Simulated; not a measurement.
# SrHfO3: phonon calculation

System: SrHfO3 (I4/mcm, 10 atoms in the cell).
Method: DFT PBE, scalar-relativistic, plane waves, PAW, no spin polarisation.

The structure derives from a Materials Project entry. It belongs to a series of runs on one base structure; here: dielectric tensors at the zone centre, without U. Figures and captions count atoms from 1; the log counts them from 0 in places.

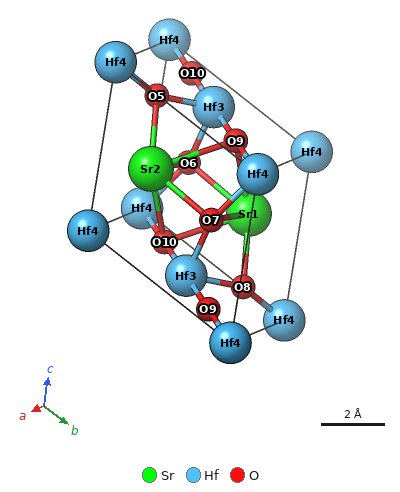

Fig. 1: The structure as given in the input (ball-and-stick view of the cell of the calculation, seen slightly off an axis; atoms are numbered from 1 in the order of the input).

**The input**
```yaml
crystal:
  lattice:
    - [-2.8941737181, 2.8941737181, 4.174954716]
    - [2.8941737181, -2.8941737181, 4.174954716]
    - [2.8941737181, 2.8941737181, -4.174954716]
  atoms:
    - { symbol: Sr, position: [0.25, 0.75, 0.5] }
    - { symbol: Sr, position: [0.75, 0.25, 0.5] }
    - { symbol: Hf, position: [0.5, 0.5, 0.0] }
    - { symbol: Hf, position: [0.0, 0.0, 0.0] }
    - { symbol: O, position: [0.695252783, 0.195252783, 0.890505566] }
    - { symbol: O, position: [0.195252783, 0.304747217, 0.5] }
    - { symbol: O, position: [0.804747217, 0.695252783, 0.5] }
    - { symbol: O, position: [0.304747217, 0.804747217, 0.109494434] }
    - { symbol: O, position: [0.75, 0.75, 0.0] }
    - { symbol: O, position: [0.25, 0.25, 0.0] }
basis:
  ecutwfc: 420
kpoints:
  mp_grid: { grid: [4, 4, 4] }
hamiltonian:
  xc: pbe
scf:
  occupations: { method: fixed }
output: {}
phonons:
  method: dfpt
  dielectric: true
  rigid_motions: translations
```

Hardware: 8 threads of Arm Neoverse V1, 24 GiB of memory available, shared host.

Run as:
```bash
dft run input.yaml --threads 8 --pin off --max-ram 16384MiB --backend cpu --events-out ev --progress --plain --runs-dir out
```

**What the program printed**
```
Engine: dft, aarch64-unknown-linux-gnu
Pseudopotentials: kind: paw
Pseudopotential: Sr, paw, valence charge 10, recommended cutoff 420 eV (normal), Sr.paw
Pseudopotential: Hf, paw, valence charge 26, recommended cutoff 420 eV (normal), Hf.paw
Pseudopotential: O, paw, valence charge 6, recommended cutoff 420 eV (normal), O.paw
Functional definition: PBE
  parameter kappa = 0.804
  parameter beta = 0.06672455060314922
  exchange = pbe_x(kappa = kappa, mu = beta*pi^2/3)
  correlation = pbe_c(beta = beta)
Crystal: 10 atoms, lattice volume = 139.882 Å³
Basis set: ecut = 420 eV, 2733 PW (Γ), exchange–correlation on 80×80×80 points (8 copies of the dense FFT grid, shifted against one another)
Bands: 65, of which v1, the nominal top of the filled ones, is band 54 counted from 1 (53 counted from 0)
Symmetry: 16 space group operations
k-points: 36 of 64 (irreducible under 1 space group operation, time reversal used)
Non-local potential: Sr, projectors of the file, l = 0: 3, l = 1: 2, l = 2: 2
Non-local potential: Hf, projectors of the file, l = 0: 3, l = 1: 2, l = 2: 2, l = 3: 3
Non-local potential: O, projectors of the file, l = 0: 2, l = 1: 2, l = 2: 1
PAW form: soft (Blöchl's): semilocal exchange-correlation on the pseudo side does not see the compensation charge
PAW one-centre angular grid: Sr, 110 points (default); XC on 64 Gauss nodes
PAW one-centre angular grid: Hf, 590 points (default); XC on 64 Gauss nodes
PAW one-centre angular grid: O, 110 points (default); XC on 64 Gauss nodes
Initial density: superposition of atomic densities (neutral atoms: chi_scale 0, normalization atom), corrected by the library's trained network
Initial wavefunctions: pseudopotential atomic-orbital guess
Functional: x = pbe(κ = 0.804, μ = 0.2195149727645171), c = pbe(β = 0.06672455060314922)
SCF iter   1: F=—  HF=-41954.194637 eV  |F-HF|=—  |Δ(HF+E_count)|=         —  Δρ=1.11e-3  dr2=9.27e-4  ethr=1.77e-3  ⟨swp⟩=5.4  Hψ=7828  notcnv=0  defer=230
preconditioner: auto → Resta (q_TF=auto, 2.613 Å⁻¹)  ε∞=4.4  [insulator: Δε(μ)=4.105 eV  Ē_g=17.011 eV  n_scr=50 (ndim 8)  ℏωp=31.4 eV  f_vac=0.015  ε∞_Penn≈4.4]
SCF iter   2: F=—  HF=-41954.204677 eV  |F-HF|=—  |Δ(HF+E_count)|=   1.00e-2  Δρ=6.59e-4  dr2=4.42e-4  ethr=8.58e-7  ⟨swp⟩=3.3  Hψ=6357  notcnv=0  defer=322
SCF iter   3: F=—  HF=-41954.204923 eV  |F-HF|=—  |Δ(HF+E_count)|=   2.45e-4  Δρ=3.33e-4  dr2=8.83e-5  ethr=4.09e-7  ⟨swp⟩=2.0  Hψ=3752  notcnv=0  defer=317
SCF iter   4: F=—  HF=-41954.204975 eV  |F-HF|=—  |Δ(HF+E_count)|=   5.23e-5  Δρ=1.28e-4  dr2=1.73e-5  ethr=8.17e-8  ⟨swp⟩=2.0  Hψ=3744  notcnv=0  defer=261
SCF iter   5: F=—  HF=-41954.204984 eV  |F-HF|=—  |Δ(HF+E_count)|=   9.07e-6  Δρ=6.20e-5  dr2=3.73e-6  ethr=1.60e-8  ⟨swp⟩=2.0  Hψ=4042  notcnv=0  defer=222
SCF iter   6: F=—  HF=-41954.204986 eV  |F-HF|=—  |Δ(HF+E_count)|=   2.19e-6  Δρ=1.56e-5  dr2=4.04e-7  ethr=3.46e-9  ⟨swp⟩=2.0  Hψ=3961  notcnv=0  defer=213
SCF iter   7: F=—  HF=-41954.204986 eV  |F-HF|=—  |Δ(HF+E_count)|=   9.17e-8  Δρ=5.08e-6  dr2=4.66e-8  ethr=3.74e-10  ⟨swp⟩=2.7  Hψ=4026  notcnv=0  defer=213
SCF iter   8: F=—  HF=-41954.204986 eV  |F-HF|=—  |Δ(HF+E_count)|=   7.71e-9  Δρ=3.34e-6  dr2=1.72e-8  ethr=4.31e-11  ⟨swp⟩=2.0  Hψ=3753  notcnv=0  defer=213
SCF iter   9: F=—  HF=-41954.204986 eV  |F-HF|=—  |Δ(HF+E_count)|=   3.21e-9  Δρ=1.09e-6  dr2=2.67e-9  ethr=1.59e-11  ⟨swp⟩=2.0  Hψ=3579  notcnv=0  defer=213
SCF iter  10: F=-41954.204986 eV  HF=-41954.204986 eV  |F-HF|=2.91e-11  |Δ(HF+E_count)|=  6.48e-10  Δρ=2.20e-7  dr2=7.72e-11  ethr=1.00e-12  ⟨swp⟩=17.4  Hψ=19309  notcnv=0
SCF 1 converged in 10 iterations: F = -41954.204986 eV  dr2 = 7.72e-11
  greatest PAW one-centre occupation: 0.999 electrons in one spin orbital (limit 2), on the Hf atom at site 3 (counted from 0), in its partial waves of l = 0
NSCF: frozen V_eff on 3 k-points
DFPT response loops at Γ: preconditioner auto → none (the input reference at scf.mixing.eps_inf says where Resta's filter doesn't serve); β = 0.50; Broyden in place of MSR1
── the response to a field inside a basis, on 4×4×4 k-points: an SCF that follows is theirs, and a resumed run solves both again ──
Bands: 55, of which v1, the nominal top of the filled ones, is band 54 counted from 1 (53 counted from 0)
k-points: 11 of 64
Initial density: handed on by an earlier stage of this run
Initial wavefunctions: pseudopotential atomic-orbital guess (no wavefunctions were taken with the density)
Eigensolver: Dense (11 Hₖ)
SCF iter   1: F=—  HF=-41953.930019 eV  |F-HF|=—  |Δ(HF+E_count)|=         —  Δρ=6.51e-4  dr2=1.55e-4  ethr=1.00e-1
preconditioner: auto → Resta (q_TF=auto, 2.613 Å⁻¹)  ε∞=5.1  [insulator: Δε(μ)=4.421 eV  Ē_g=15.435 eV  n_scr=50 (ndim 8)  ℏωp=31.4 eV  f_vac=0.015  ε∞_Penn≈5.1]
SCF iter   2: F=—  HF=-41953.930124 eV  |F-HF|=—  |Δ(HF+E_count)|=   1.04e-4  Δρ=3.53e-4  dr2=5.32e-5  ethr=1.43e-7
SCF iter   3: F=—  HF=-41953.930184 eV  |F-HF|=—  |Δ(HF+E_count)|=   6.00e-5  Δρ=1.12e-4  dr2=1.04e-5  ethr=4.93e-8
SCF iter   4: F=—  HF=-41953.930179 eV  |F-HF|=—  |Δ(HF+E_count)|=   4.72e-6  Δρ=2.57e-5  dr2=8.70e-7  ethr=9.61e-9
SCF iter   5: F=-41953.930179 eV  HF=-41953.930179 eV  |F-HF|=5.43e-8  |Δ(HF+E_count)|=   5.03e-7  Δρ=9.92e-6  dr2=9.53e-8  ethr=8.06e-10
SCF 1 converged in 5 iterations: F = -41953.930179 eV  dr2 = 9.53e-8
DFPT response loops at Γ: mixed as the last ones told, above
SCF converged after 10 iterations
Free energy (F): -41954.204986 eV
Harris-Foulkes:  -41954.204986 eV  (|F-HF|=2.91e-11)
Internal energy: -41954.204986 eV  (E = F + TS)
E sigma→0 (E₀):  -41954.204986 eV
Fermi energy:    10.611774 eV
--- Per-component energies (eV) ---
  E_band       = -262.915759
  E_kinetic    = 2385.668361
  E_local      = -16302.438494  (includes V_loc(G=0)·N_el)
  E_nonlocal   = -1793.951380
  E_hartree    = 7161.310827
  E_xc         = -1393.251757
  E_vxc        = -1426.319143  (∫ρ·V_xc dr)
  E_paw        = -20193.045403  (= ΣΔE_a)
  E_vpaw       = 2551.488701  (= ΣTr[D̂ρ^β])
  E_aug_tail   = 0.014843  (compensation charges beyond the density's cutoff)
  E_ewald      = -11818.511982
  E_smearing   = -0.000000  (= −TS)
  E_closure    = -0.000000  (closes the sum)
  Σ components = -41954.204986   (vs F -41954.204986, Δ=0.00e0)
--- Band table (eV; the first three rows and the last of 36) ---
  k-point 0: bands = ["-49.1319", "-49.1299", "-21.9996", "-21.9687", "-18.0509", "-18.0247", "-18.0247", "-17.9331", "-17.8996", "-17.8996", "-6.0164", "-5.7180", "-5.4181", "-4.8288", "-4.8288", "-4.7728", "-4.2025", "-4.2025", "-3.9591", "-3.8211", "-3.8211", "-3.6305", "0.9949", "1.0018", "1.0018", "1.0270", "1.0297", "1.0302", "1.0313", "1.0313", "1.0460", "1.0460", "1.0460", "1.1149", "1.1163", "1.1163", "6.5190", "7.1224", "7.1325", "7.5511", "7.5829", "7.5829", "8.8644", "8.9122", "8.9122", "9.7412", "9.9348", "9.9348", "10.1280", "10.5043", "10.5446", "10.5446", "10.5778", "10.5778", "14.7284", "14.7284", "15.0707", "15.5335", "15.9710", "17.2935", "17.4334", "17.4334", "17.5419", "17.7285", "18.2775"]
  k-point 1: bands = ["-49.1316", "-49.1303", "-21.9951", "-21.9735", "-18.0539", "-18.0279", "-17.9657", "-17.9587", "-17.9307", "-17.8972", "-6.0937", "-5.5636", "-5.3050", "-5.2093", "-5.0205", "-4.8964", "-4.0957", "-3.9489", "-3.9051", "-3.8759", "-3.7088", "-3.4188", "0.9963", "1.0029", "1.0285", "1.0291", "1.0295", "1.0342", "1.0349", "1.0413", "1.0417", "1.0418", "1.0461", "1.0542", "1.1144", "1.1154", "6.5792", "7.0850", "7.2146", "7.8159", "7.9025", "8.1047", "8.2628", "8.7978", "8.9186", "9.2254", "9.3146", "9.5170", "9.5819", "10.1218", "10.2985", "10.3569", "10.3815", "10.6067", "14.8882", "15.7155", "15.9814", "16.5523", "16.8632", "17.1632", "17.3520", "17.7877", "18.0944", "18.2456", "18.3317"]
  k-point 2: bands = ["-49.1312", "-49.1307", "-21.9906", "-21.9783", "-18.0568", "-18.0316", "-18.0297", "-17.9283", "-17.8949", "-17.8909", "-6.2176", "-5.5865", "-5.3869", "-5.3451", "-5.1753", "-4.7170", "-3.9848", "-3.9387", "-3.8974", "-3.7000", "-3.5945", "-3.2439", "0.9972", "1.0032", "1.0097", "1.0285", "1.0285", "1.0297", "1.0372", "1.0373", "1.0391", "1.0409", "1.0477", "1.0971", "1.1141", "1.1157", "6.5399", "6.8294", "6.8608", "7.0482", "8.4354", "8.7070", "8.7831", "8.7891", "8.9062", "8.9079", "8.9445", "9.1732", "9.4873", "9.6973", "9.8624", "10.2788", "10.3389", "10.6118", "15.0818", "16.6519", "16.6877", "16.7745", "17.1244", "17.4947", "18.0207", "18.3222", "18.3678", "18.5329", "18.7133"]
  k-point 35: bands = ["-49.1314", "-49.1304", "-21.9906", "-21.9784", "-18.0564", "-18.0299", "-18.0299", "-17.9239", "-17.8955", "-17.8955", "-6.3074", "-5.6560", "-5.3342", "-5.1045", "-5.1045", "-4.7941", "-4.0178", "-4.0178", "-3.9067", "-3.6369", "-3.6369", "-3.3251", "1.0028", "1.0048", "1.0048", "1.0285", "1.0290", "1.0298", "1.0352", "1.0352", "1.0418", "1.0418", "1.0463", "1.0975", "1.1164", "1.1164", "6.7486", "6.8142", "6.9002", "7.1414", "8.4058", "8.4058", "8.7410", "8.8346", "8.8346", "8.9171", "8.9171", "9.4537", "9.5869", "9.5869", "9.7554", "10.4625", "10.5062", "10.5062", "15.4323", "16.5154", "16.5154", "17.0767", "17.1285", "17.2343", "17.5794", "17.5794", "17.7751", "18.3820", "18.4950"]
--- Phonons (Γ-DFPT): 8 representative perturbations + reference, on 36 of 64 k-points (Σ response iterations 34) ---
  k mesh reduced under 1 symmetry operation, with k and −k counted as one. Each operation leaves every solved perturbation unchanged. A smaller set is not considered because the run solves the response to a homogeneous field
  ASR residual: 1.365e-4 → 0.000e0 eV/Å²; symmetrization residual: 2.686e-5 eV/Å²
  ASR residual per site (eV/Å²): 9.39e-5 9.39e-5 1.29e-4 1.29e-4 9.14e-5 9.14e-5 9.14e-5 9.14e-5 1.36e-4 1.36e-4
  Γ frequencies (cm⁻¹): -81.18 -81.18 0.00 0.00 0.00 92.65 92.65 122.05 122.05 128.78 133.92 172.67 172.67 203.30 203.30 208.47 220.66 243.02 244.56 246.90 246.90 379.28 379.28 401.70 506.24 506.24 536.33 563.21 571.67 794.11
  ε∞ (high-frequency dielectric tensor):
        4.359428     0.000000     0.000000
        0.000000     4.359428     0.000000
        0.000000     0.000000     4.490737
  softest optical mode at Γ: -81.18 cm⁻¹; the repairs (sum rule, projections) moved no ω² at Γ by more than (4.01 cm⁻¹)²
  Born effective charges Z* (e; rows j = field, columns β = displacement):
    site 0:
         2.43814    0.00000   -0.00000
        -0.00000    2.43814   -0.00000
        -0.00000    0.00000    2.72331
    site 1:
         2.43814    0.00000   -0.00000
         0.00000    2.43814    0.00000
        -0.00000    0.00000    2.72331
    site 2:
         5.65467    0.38581    0.00000
        -0.38581    5.65467   -0.00000
        -0.00000    0.00000    5.73596
    site 3:
         5.65467   -0.38581   -0.00000
         0.38581    5.65467   -0.00000
         0.00000   -0.00000    5.73596
    site 4:
        -3.14439    1.29445    0.00000
         1.29445   -3.14439   -0.00000
         0.00000   -0.00000   -1.93642
    site 5:
        -3.14439   -1.29445    0.00000
        -1.29445   -3.14439    0.00000
         0.00000   -0.00000   -1.93642
    site 6:
        -3.14439   -1.29445    0.00000
        -1.29445   -3.14439    0.00000
         0.00000    0.00000   -1.93642
    site 7:
        -3.14439    1.29445   -0.00000
         1.29445   -3.14439   -0.00000
        -0.00000    0.00000   -1.93642
    site 8:
        -1.80403    0.00000   -0.00000
         0.00000   -1.80403   -0.00000
        -0.00000    0.00000   -4.58644
    site 9:
        -1.80403    0.00000   -0.00000
         0.00000   -1.80403    0.00000
        -0.00000    0.00000   -4.58644
  Z* charge neutrality: 7.678e-3 e pre-enforcement
  solved inside a basis spanned on kpoints, on 4×4×4 k-points, its susceptibility summed on 6×6×6: ε∞ is read to err by 2.2e-2, Z* by 3.4e-2 e (field_mesh: kpoints solves on kpoints); Z* is corrected for what the basis lacks
  optical modes at Γ without the LO–TO term, one row a degenerate level:
      ω (cm⁻¹)  modes    IR ((D/Å)²/amu)
        -81.18      2             0.0000
         92.65      2            30.8266
        122.05      2             0.0000
        128.78      1             0.0000
        133.92      1             6.3716
        172.67      2            47.6100
        203.30      2             0.7750
        208.47      1            54.8384
        220.66      1             0.0000
        243.02      1             0.0000
        244.56      1             0.0000
        246.90      2            35.5978
        379.28      2             0.0000
        401.70      1             0.0000
        506.24      2            60.2227
        536.33      1            33.4965
        563.21      1             0.0000
        571.67      1             0.0000
        794.11      1             0.0000
  optical modes at Γ + LO–TO along q̂ = [1.0000, 0.0000, 0.0000]:
      ω (cm⁻¹)  modes    IR ((D/Å)²/amu)
        -81.18      2             0.0000
         92.65      1            15.4133
        122.05      2             0.0000
        122.33      1             0.1648
        128.78      1             0.0000
        133.92      1             6.3716
        172.67      1            23.8050
        202.56      1             0.0183
        203.30      1             0.3875
        208.47      1            54.8384
        218.56      1             0.4165
        220.66      1             0.0000
        243.02      1             0.0000
        244.56      1             0.0000
        246.90      1            17.7989
        377.14      1            10.4879
        379.28      2             0.0000
        401.70      1             0.0000
        506.24      1            30.1113
        536.33      1            33.4965
        563.21      1             0.0000
        571.67      1             0.0000
        676.07      1            76.4285
        794.11      1             0.0000
  optical modes at Γ + LO–TO along q̂ = [0.0000, 1.0000, 0.0000]:
      ω (cm⁻¹)  modes    IR ((D/Å)²/amu)
        -81.18      2             0.0000
         92.65      1            15.4133
        122.05      2             0.0000
        122.33      1             0.1648
        128.78      1             0.0000
        133.92      1             6.3716
        172.67      1            23.8050
        202.56      1             0.0183
        203.30      1             0.3875
        208.47      1            54.8384
        218.56      1             0.4165
        220.66      1             0.0000
        243.02      1             0.0000
        244.56      1             0.0000
        246.90      1            17.7989
        377.14      1            10.4879
        379.28      2             0.0000
        401.70      1             0.0000
        506.24      1            30.1113
        536.33      1            33.4965
        563.21      1             0.0000
        571.67      1             0.0000
        676.07      1            76.4285
        794.11      1             0.0000
  optical modes at Γ + LO–TO along q̂ = [0.0000, 0.0000, 1.0000]:
      ω (cm⁻¹)  modes    IR ((D/Å)²/amu)
        -81.18      2             0.0000
         92.65      2            30.8266
        122.05      2             0.0000
        128.78      1             0.0000
        142.22      1             0.0660
        172.67      2            47.6100
        203.30      2             0.7750
        220.66      1             0.0000
        243.02      1             0.0000
        244.56      1             0.0000
        246.90      2            35.5978
        379.28      2             0.0000
        392.01      1            12.8955
        401.70      1             0.0000
        506.24      2            60.2227
        563.21      1             0.0000
        571.67      1             0.0000
        704.78      1            81.7450
        794.11      1             0.0000
```

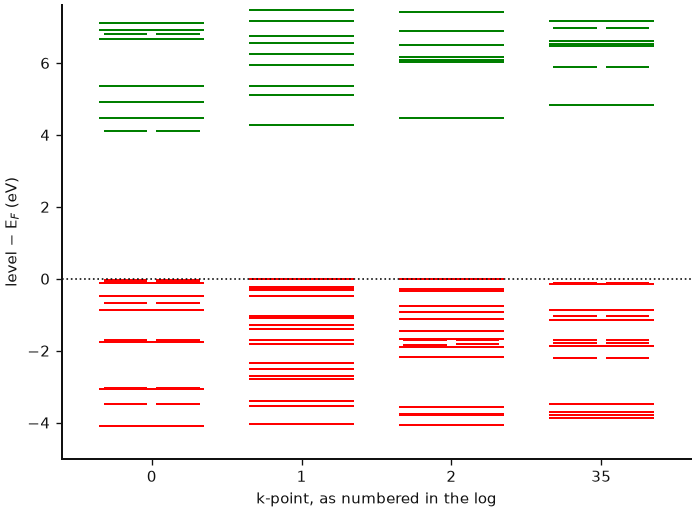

Fig. 2: Kohn–Sham levels near the Fermi level (dotted) at the few k-points that the log prints; levels within 0.02 eV of each other stand side by side. Among these points the highest filled and lowest empty levels are 4.12 eV apart, which is the gap on the mesh.

**Summary**

```csv
quantity,value
outcome,converged
space group (tolerance 0.01 Å),I4/mcm (140)
electrons treated,108
free energy,−41954.2050 eV
Fermi energy,10.612 eV
gap on the k-point mesh,4.12 eV
"ε∞ (xx, yy, zz)","4.36, 4.36, 4.49"
wall time,1.8 min (CPU time 13 min)
peak memory,1.9 GiB
```

Spin–orbit coupling is left out, which matters for Hf.
